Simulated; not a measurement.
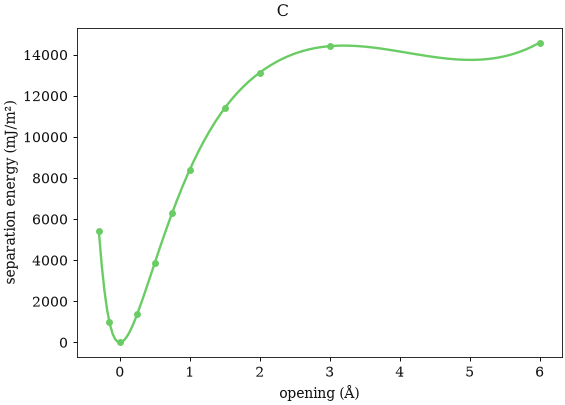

Plotted: separation energy against opening for C, space group P6_3/mmc (No. 194).

Structure:
```yaml
crystal:
  lattice:
    - [-2.51802, 0.00000, 0.00000]
    - [-1.25901, -2.18067, 0.00000]
    - [0.00000, 0.00000, 16.60918]
  atoms:
    - { symbol: C, position: [0.00000, 0.00000, 0.67148] }
    - { symbol: C, position: [0.00000, 0.00000, 0.17148] }
    - { symbol: C, position: [0.00000, 0.00000, 0.92148] }
    - { symbol: C, position: [0.00000, 0.00000, 0.42148] }
    - { symbol: C, position: [0.00000, 0.00000, 0.82852] }
    - { symbol: C, position: [0.00000, 0.00000, 0.32852] }
    - { symbol: C, position: [0.00000, 0.00000, 0.07852] }
    - { symbol: C, position: [0.00000, 0.00000, 0.57852] }
    - { symbol: C, position: [0.33333, 0.33333, 0.70276] }
    - { symbol: C, position: [0.33333, 0.33333, 0.20276] }
    - { symbol: C, position: [0.66667, 0.66667, 0.95276] }
    - { symbol: C, position: [0.66667, 0.66667, 0.45276] }
    - { symbol: C, position: [0.33333, 0.33333, 0.79724] }
    - { symbol: C, position: [0.33333, 0.33333, 0.29724] }
    - { symbol: C, position: [0.66667, 0.66667, 0.04724] }
    - { symbol: C, position: [0.66667, 0.66667, 0.54724] }
```

Calculation: rigid opening of a crystal across a plane by lengthening cell vector c along the normal, one cut a cell, unrelaxed, by plane-wave density functional theory with PAW datasets, free energies less that of the undisturbed cell; scalar-relativistic. Level: PBE, no spin polarisation.

wave cutoff 420 eV; k mesh 10×10×2; occupations Gaussian; smearing width 0.05 eV; k shift (0, 0, 0) (mesh steps); start relaxed; height of the cut 0 (fraction of cell vector c).

From this curve and the settings, what does the calculation give for the traction and gap on the k mesh at the same points?

The traction goes from −474 GPa at opening −0.30 Å to 0 GPa at 6.00 Å, not monotonically, with a high of 102 GPa at 0.50 Å. The gap on the k mesh is zero at opening 3.00 Å and 6.00 Å and open elsewhere, at most 4.542 eV at 0.00 Å.

```json
{"opening (Å)": "-0.30", "traction (GPa)": "-474", "gap on the k mesh (eV)": "3.637"}
{"opening (Å)": "-0.15", "traction (GPa)": "-153", "gap on the k mesh (eV)": "4.244"}
{"opening (Å)": "0.00", "traction (GPa)": "0", "gap on the k mesh (eV)": "4.542"}
{"opening (Å)": "0.25", "traction (GPa)": "90", "gap on the k mesh (eV)": "4.468"}
{"opening (Å)": "0.50", "traction (GPa)": "102", "gap on the k mesh (eV)": "3.267"}
{"opening (Å)": "0.75", "traction (GPa)": "91", "gap on the k mesh (eV)": "2.159"}
{"opening (Å)": "1.00", "traction (GPa)": "76", "gap on the k mesh (eV)": "1.421"}
{"opening (Å)": "1.50", "traction (GPa)": "46", "gap on the k mesh (eV)": "0.580"}
{"opening (Å)": "2.00", "traction (GPa)": "25", "gap on the k mesh (eV)": "0.142"}
{"opening (Å)": "3.00", "traction (GPa)": "4", "gap on the k mesh (eV)": "0.000"}
{"opening (Å)": "6.00", "traction (GPa)": "0", "gap on the k mesh (eV)": "0.000"}
```

Note: gap closes along the scan on a mesh chosen for the insulator.

Cost: 11 of the runs behind this (PBE single point; inputs of 16 atoms) needed 3.5 to 11 s of wall time each (median 5.3 s), on 2 threads of Intel Xeon Platinum 8488C (Sapphire Rapids). Launch command: `dft run input.yaml --threads 2 --pin off --max-ram 5120MiB --backend cpu --events-out ev --progress --plain --runs-dir out`. The hosts were shared, so the times are rough. The program was a development build.
